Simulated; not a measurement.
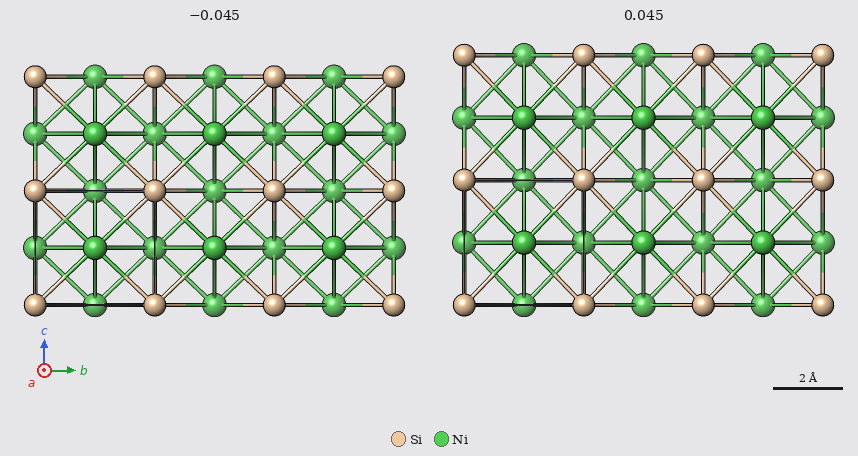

A crystal of SiNi₃ (set up in Pm-3m), under strain along c alone (the other axes held, atoms fixed by symmetry), with energies (extrapolated to zero smearing) counted from the relaxed crystal, which is the row at zero. The picture shows the first and the last member. A ball-and-stick model of the cell of the calculation, repeated 1 × 3 × 2 with one cell outlined, seen along the a axis.

Computed with an electronic-structure code: DFT PBE, scalar-relativistic, plane waves, PAW. (plane-wave cutoff 420 eV; k-point mesh 14 × 14 × 14; occupations gaussian; smearing width 0.1 eV; no spin polarisation)

| strain | energy (meV/atom) | a (Å) | c (Å) |
| --- | --- | --- | --- |
| −0.045 | 23.12 | 3.506 | 3.348 |
| −0.03 | ? | ? | ? |
| −0.015 | 2.42 | 3.506 | 3.454 |
| 0.0 | 0.00 | 3.506 | 3.506 |
| 0.015 | 2.32 | 3.506 | 3.559 |
| 0.03 | 9.06 | 3.506 | 3.611 |
| 0.045 | 19.89 | 3.506 | 3.664 |

Q: Fill in the missing row.

A: A parabola through three neighbouring rows (−0.045, −0.015, 0.0) gives, with Lagrange weights, (0.3333)(23.12) + (1.0000)(2.42) + (−0.3333)(0.00) = 10.13 meV/atom. The calculation gives 9.99 meV/atom (a = 3.506 Å, c = 3.401 Å). The estimate is 0.14 meV/atom too high. From the first member to the last: Ni–Ni 2.424 → 2.536 Å, Ni–Si 2.424 → 2.536 Å.

The whole series:

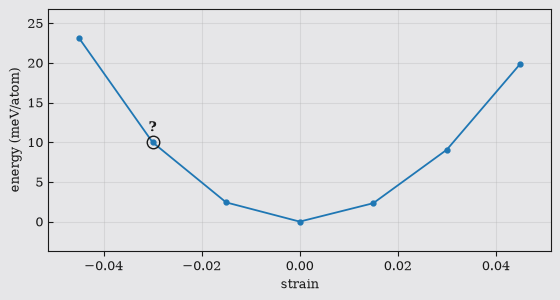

Each member starts from this one structure; whether another phase lies lower wasn't checked.

Limits of the set-up: an element that often carries a moment was run without spin polarisation.

Time and hardware: 7 of the runs behind this (PBE single point; inputs of 4 atoms) took 7.1 to 11 s of wall time each (median 9.2 s), on one thread of Arm Neoverse V2 or Intel Xeon 6975P-C (Granite Rapids). Launch command: `dft run input.yaml --threads 1 --pin off --max-ram 2560MiB --backend cpu --events-out ev --progress --plain --runs-dir out`. The hosts were shared, so the times are rough. The program was a development build.
